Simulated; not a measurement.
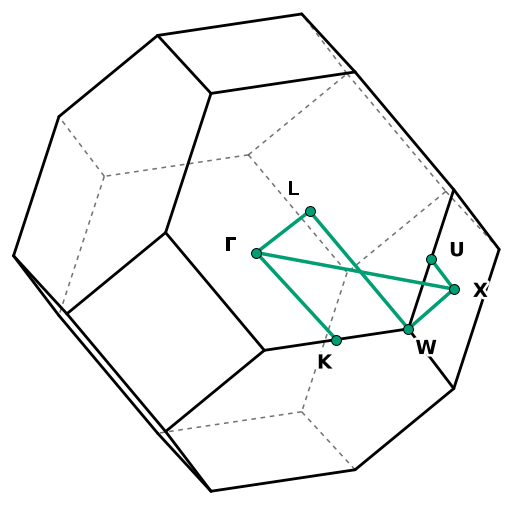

The figure shows the first Brillouin zone with its special points and a band path. Crystal: InSb, the geometry relaxed with the program, DFT r2SCAN, scalar-relativistic, plane waves, PAW. The drawing is computed from the coordinates (standard cell, symmetry found to 0.002 Å).

Labels and path follow the convention of Hinuma et al. (2017), as computed by seekpath.

**What lattice type do the shape and the labels point to?**

A face-centred cubic lattice (cF; extended symbol cF2). The zone is a truncated octahedron in its combinatorial type: 14 faces (6 with 4 edges, 8 with 6 edges), 36 edges, 24 vertices.

**In which order does the conventional band path visit the special points?**

Γ–X–U | K–Γ–L–W–X

A run of the r2SCAN cell relaxation behind this (2 atoms in its input) took 54 s on one thread of Intel Xeon 6975P-C (Granite Rapids), with a peak memory of 0.67 GiB. The host was shared, so the time is rough. The program was a development build.
